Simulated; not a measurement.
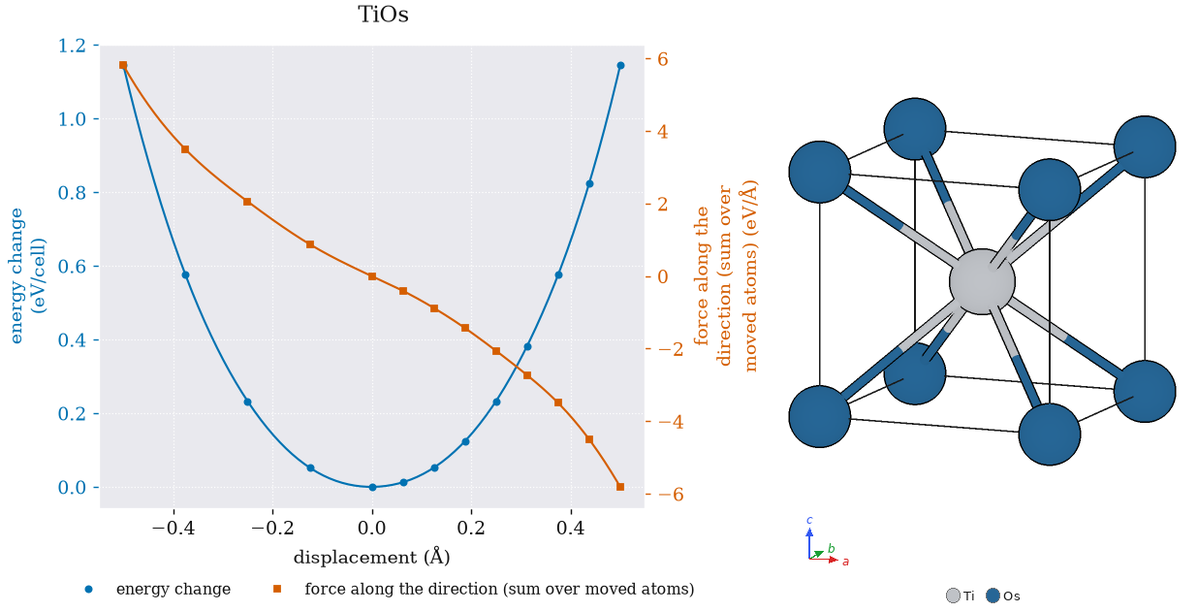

The plot gives the computed energy change and force along the direction (sum over moved atoms) against displacement for TiOs, space group Pm-3m (No. 221). The cell is drawn beside the plot.

The given structure:
```xyz
2
Lattice="3.0800 0.0000 0.0000 0.0000 3.0800 0.0000 0.0000 0.0000 3.0800" Properties=species:S:1:pos:R:3 pbc="T T T"
Ti    1.5400    1.5400    1.5400
Os    0.0000    0.0000    0.0000
```

Computed with an electronic-structure code: all atoms of one element of a crystal moved along a line, all else fixed, by plane-wave density functional theory with PAW datasets, free energies less that of the undisturbed cell; scalar-relativistic. Level: PBEsol, no spin polarisation.

| setting | value |
| --- | --- |
| wave cutoff | 420 eV |
| k mesh | 6×6×6 |
| occupations | Gaussian |
| smearing width | 0.15 eV |
| k shift | (0, 0, 0) (mesh steps) |
| start | as given |
| moved element | Ti |
| direction | (−0.5774, −0.5774, −0.5774) (Cartesian unit vector) |

The points at displacement −0.375, −0.125, 0.25 and 0.5 follow from computed ones by symmetry.

Is the starting structure at a minimum along this coordinate?

Yes: the energy rises on both sides of the starting structure, which is therefore a minimum along this path.

How does the force along the direction (sum over moved atoms) vary with displacement?

It falls from 5.8 eV/Å at displacement −0.5000 Å to −5.8 eV/Å at 0.5000 Å, and changes sign near 0.00 Å.

Keep in mind: coarse k mesh; reference crystal is not relaxed.

The computed values:

```tsv
displacement (Å)	energy change (eV/cell)	force along the direction (sum over moved atoms) (eV/Å)
-0.5000	1.14	5.8
-0.3750	0.58	3.5
-0.2500	0.23	2.1
-0.1250	0.05	0.9
0.0000	0.00	0.0
0.0625	0.01	-0.4
0.1250	0.05	-0.9
0.1875	0.12	-1.4
0.2500	0.23	-2.1
0.3125	0.38	-2.7
0.3750	0.58	-3.5
0.4375	0.82	-4.5
0.5000	1.14	-5.8
```

Run times: 9 of the runs behind this (PBEsol single point; inputs of 2 atoms) needed 1.7 to 3.2 s of wall time each (median 3.1 s), on one thread of Arm Neoverse N1. Launch command: `dft run input.yaml --threads 1 --pin off --max-ram 1536MiB --backend cpu --events-out ev --progress --plain --runs-dir out`. The hosts were shared, so the times are rough. The program was a development build.
